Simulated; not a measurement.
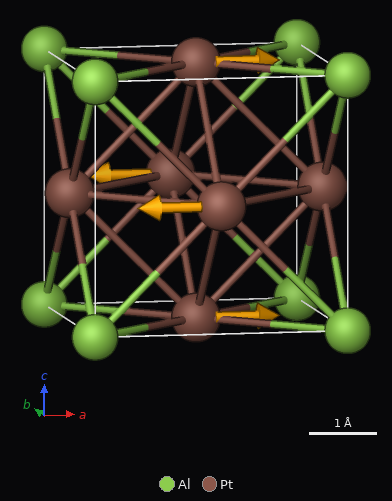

The lowest optical mode of crystalline AlPt3, space group Pm-3m (No. 221), at the zone centre. Displacements are drawn as orange arrows; their common scale and sign are arbitrary. The picture is a ball-and-stick view of the cell of the calculation, seen slightly off an axis.

These are results of an electronic-structure code, DFT PBEsol, scalar-relativistic, plane waves, PAW, not measurements.

The input:
```yaml
crystal:
  lattice:
    - [3.8758534577, 0.0, 0.0]
    - [0.0, 3.8758534577, 0.0]
    - [0.0, 0.0, 3.8758534577]
  atoms:
    - { symbol: Al, position: [0.0, 0.0, 0.0] }
    - { symbol: Pt, position: [0.0, 0.5, 0.5] }
    - { symbol: Pt, position: [0.5, 0.5, 0.0] }
    - { symbol: Pt, position: [0.5, 0.0, 0.5] }
basis:
  ecutwfc: 420
kpoints:
  mp_grid: { grid: [12, 12, 12] }
hamiltonian:
  xc: pbesol
scf:
  occupations: { method: fermi_dirac, width: 0.15 }
output:
  eigenvalues: true
phonons:
  method: dfpt
  eigenvectors: true
```

The frequencies depend somewhat on the k-mesh and the smearing.

**Is this crystal at a minimum with respect to the drawn distortion?**

Yes: this softest mode has a real frequency, and so have all others here. That speaks for this wave vector alone: the rest of the zone isn't judged here. This is the T₂u mode (triply degenerate; one member of the set is drawn) at 103 cm⁻¹, the lowest optical level, silent by symmetry (neither infrared- nor Raman-active). The Al atoms stay at rest; atoms of one kind move against one another, with no net shift of their sublattice.

Run time: the PBEsol phonon run behind this needed 5.9 min on one thread (processor not recorded). The program was a development build.
